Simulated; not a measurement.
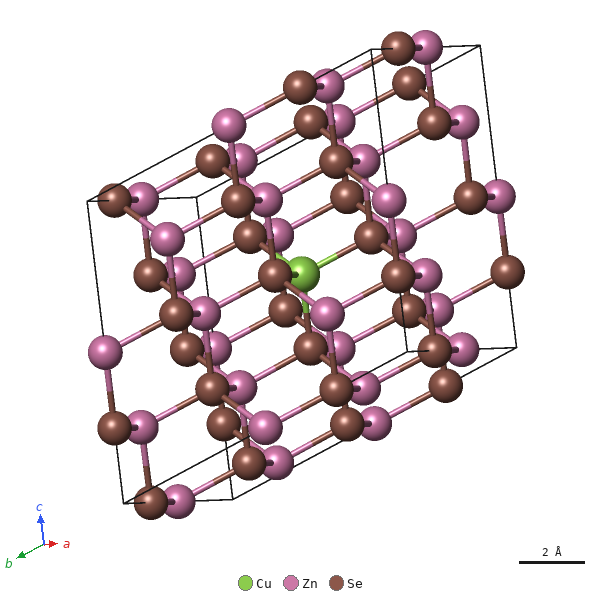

Ball-and-stick representation of a periodic structure, projected from a general direction. Lines trace the edges of the supercell. The host is ZnSe, in a cell of 32 sites, and the cell carries a charge of +1.

Question: How does this supercell depart from the perfect host?

Answer: Copper on a zinc site (a substitutional impurity). It is bonded to four Se in a tetrahedral arrangement at about 2.4 Å.

Theory: DFT PBE, scalar-relativistic, plane waves, PAW. Numerical settings: plane waves up to 420 eV, 2×2×2 k-mesh, Gaussian smearing of 0.01 eV, collinear spins.

Question: Does the calculation give a net moment?

Answer: Yes, a net moment of 2.0 μB per cell in this solution.

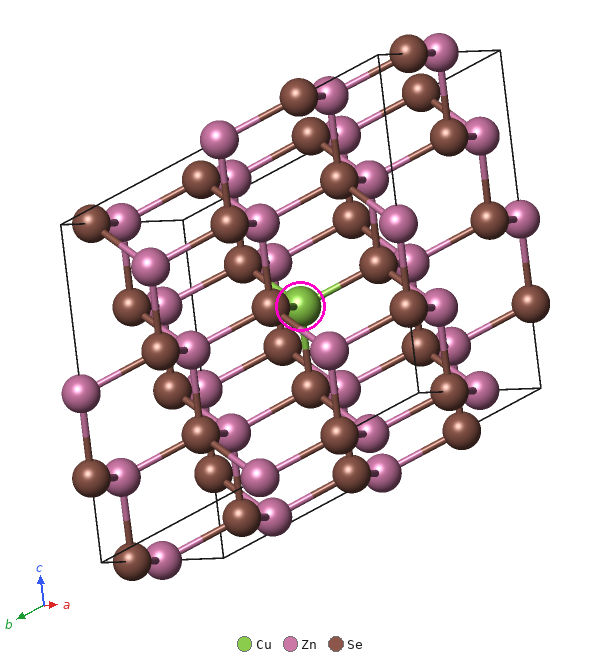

The same cell with a ring at the defect's site.

The atoms were relaxed in the host's cell with DFT PBE, scalar-relativistic, plane waves, PAW.

Cost: the PBE relaxation behind this (32 atoms in its input) took 1.9 min of wall time on 4 threads of Intel Xeon Platinum 8488C (Sapphire Rapids), with a peak memory of 4.1 GiB. The machine was shared with other jobs. The program was a development build.
